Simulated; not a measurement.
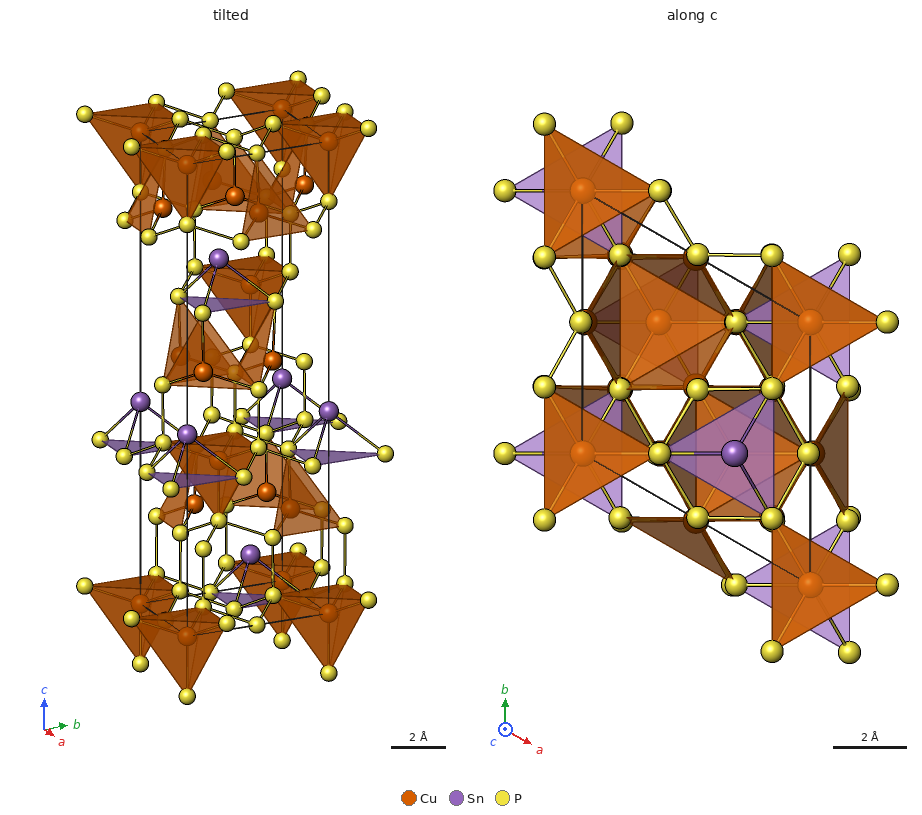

Figure: polyhedral view slightly off an axis and along the c axis. The wireframe shows the conventional unit cell. Some atoms of the next cells are drawn as well.

Cu$_{4}$SnP$_{10}$, space group R3m (No. 160), a = 7.276 Å, b = 7.276 Å, c = 17.762 Å, α = 90.00°, β = 90.00°, γ = 120.00°. The cell started as a structure listed in the Materials Project. Earlier steps of the study may have refined or changed the cell and positions. The program was used for an electronic-structure calculation on it.

This one geometry was computed with an electronic-structure code (DFT, plane waves, PAW) at five levels of theory: PBE0, HSE06, PBE with spin-orbit coupling, r2SCAN and PBE. It was relaxed beforehand with r2SCAN.

**Which level gives the highest pressure at this volume, and what does that say about its equilibrium volume?**

Highest: PBE with spin-orbit coupling (2.2 GPa) and PBE (2.2 GPa), which points to the largest equilibrium volume. Lowest, with the smallest volume: r2SCAN (0.0 GPa). Levels within 0.5 GPa of each other can't be told apart.

**How does the band gap change with the level of theory?**

PBE with spin-orbit coupling: a gap of 0.37 eV, indirect; PBE: a gap of 0.37 eV, indirect; r2SCAN: a gap of 0.59 eV, indirect; HSE06: a gap of 1.04 eV, indirect; PBE0: a gap of 1.68 eV, indirect.

**Collect the results in a table.**

| level | cutoff (eV) | k-mesh of the run's cell | gap (eV) | pressure (GPa) |
| --- | --- | --- | --- | --- |
| PBE0 | 420 | 4×4×4 | 1.68 | 0.5 |
| HSE06 | 420 | 4×4×4 | 1.04 | 0.7 |
| PBE with spin-orbit coupling | 420 | 4×4×4 | 0.37 | 2.2 |
| r2SCAN | 500 | 4×4×4 | 0.59 | 0.0 |
| PBE | 420 | 4×4×4 | 0.37 | 2.2 |

Gaps are taken on the k-mesh, the band path or extra points of each run.

Cost: 5 timed runs behind this (inputs of 15 atoms) took 12 s to 3.3 min of wall time each (median 17 s), on one NVIDIA H100 GPU, with 2 threads of AMD EPYC 7R13 (Zen 3). Of these: PBE band structure, 12 s; r2SCAN single point, 16 s; PBE0 single point, 3 min; HSE06 single point, 3.3 min. Each time covers all that its run computed. The hosts were shared, and the program was a development build.
